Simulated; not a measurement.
System: Ga$_{2}$AsP, space group R3m, 4 atoms in the primitive cell, relaxed with r2SCAN; a = 3.930 Å, c = 19.260 Å (hexagonal axes). Starting point: HSE06, built-in PAW set, no spin polarisation, no spin-orbit coupling, 4×4×4 k mesh, 420 eV cutoff, fixed occupations. Many-body step: G0W0 with empty bands 322, screening cutoff 140 eV and frequency treatment contour deformation.

In HSE06 the smallest gap over these k points is 1.89 eV, with direct gaps of 1.89 eV at Γ, 2.80 eV at Z and 3.25 eV at F.

Question: What does G0W0 give?

Answer: Over the k points that were corrected, the smallest gap goes from 1.89 eV in HSE06 (direct at Γ) to 2.16 eV in G0W0 (direct at Γ), a change of +0.27 eV (+14 %). Counted from the valence top, the lowest empty level moves by +0.27 eV at Γ, +0.25 eV at Z and +0.22 eV at F; over the 8 points that were corrected the shifts run from +0.14 to +0.27 eV: a spread of 0.13 eV on a mean of 0.22 eV, so one scissor shift describes this level only roughly. Only two empty levels a point were corrected, so a higher one could drop under them. Down to 2.4 eV under the top, the filled levels keep their depth under the top to within 0.05 eV.

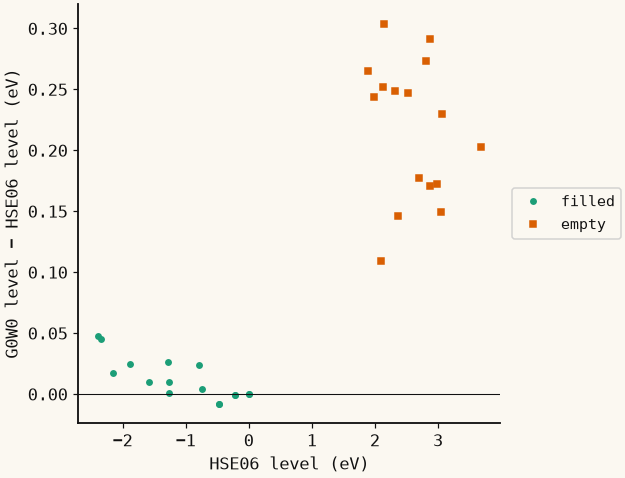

Change of each level from HSE06 to G0W0 against its HSE06 energy, both sets counted from their own valence top.

| k point | HSE06 direct gap (eV) | G0W0 direct gap (eV) |
| --- | --- | --- |
| Γ | 1.89 | 2.16 |
| Z | 2.80 | 3.06 |
| F | 3.25 | 3.46 |

The k mesh is coarse (spacing up to 0.47 Å⁻¹), so the values aren't converged, least of all with exact exchange. The filled d shell of Ga makes GW gaps converge slowly, so they lie under their value at the basis limit. Spin-orbit coupling is left out, which matters for As. The PAW data sets were made with another functional. The cell comes from a database of computed structures, and whether it is the stable form of this composition wasn't checked. Bands, cutoffs and mesh are finite, so these values aren't at the basis limit.

Timing: the run behind this (4 atoms in its input) took 6.7 min of wall time on 2 threads of Intel Xeon Platinum 8488C (Sapphire Rapids), with a peak memory of 1.8 GiB. Launch command: `dft run input.yaml --threads 2 --pin off --max-ram 3686MiB --backend cpu --events-out ev --progress --plain --runs-dir out`. The host was shared with other jobs. The program was a development build.
